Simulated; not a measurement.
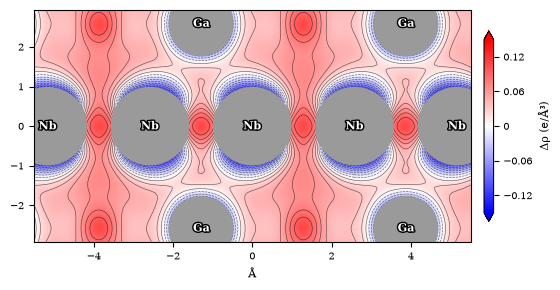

Figure 1: Nb3Ga. Density of the crystal less the sum of free-atom densities: a map on the (010) plane of the conventional cell, with grey discs over the atomic cores. Cores are masked to 1.0 Å (Nb) and 0.8 Å (Ga).

Space group Pm-3n.

Theory: DFT PBE, scalar-relativistic, plane waves, PAW.

Core electrons are frozen (PAW), so the fields are smoothed inside the atomic spheres.

Q: Where does charge go when the atoms form this crystal?

A: Nb–Nb (2.58 Å): Δρ is +0.11 e/Å³ at the midpoint, where it peaks: a build-up of bond charge. Ga–Nb (2.89 Å): Δρ is +0.010 e/Å³ at the midpoint. Over the whole cell, outside the masked cores, the largest gain, 0.11 e/Å³, lies 1.3 Å from a niobium nucleus, and the largest loss lies at the edge of the masked core of Nb. In all about 0.36 e an atom is rearranged against the free atoms. Bader charges: Nb +0.25 and Ga −0.74 e. Among metals such charges hang on how the charge between the atoms is shared out.

Timing: the run behind this (8 atoms in its input) took 55 s of wall time on 2 threads of Arm Neoverse N1, with a peak memory of 0.61 GiB. The host was shared with other jobs. The program was a development build.
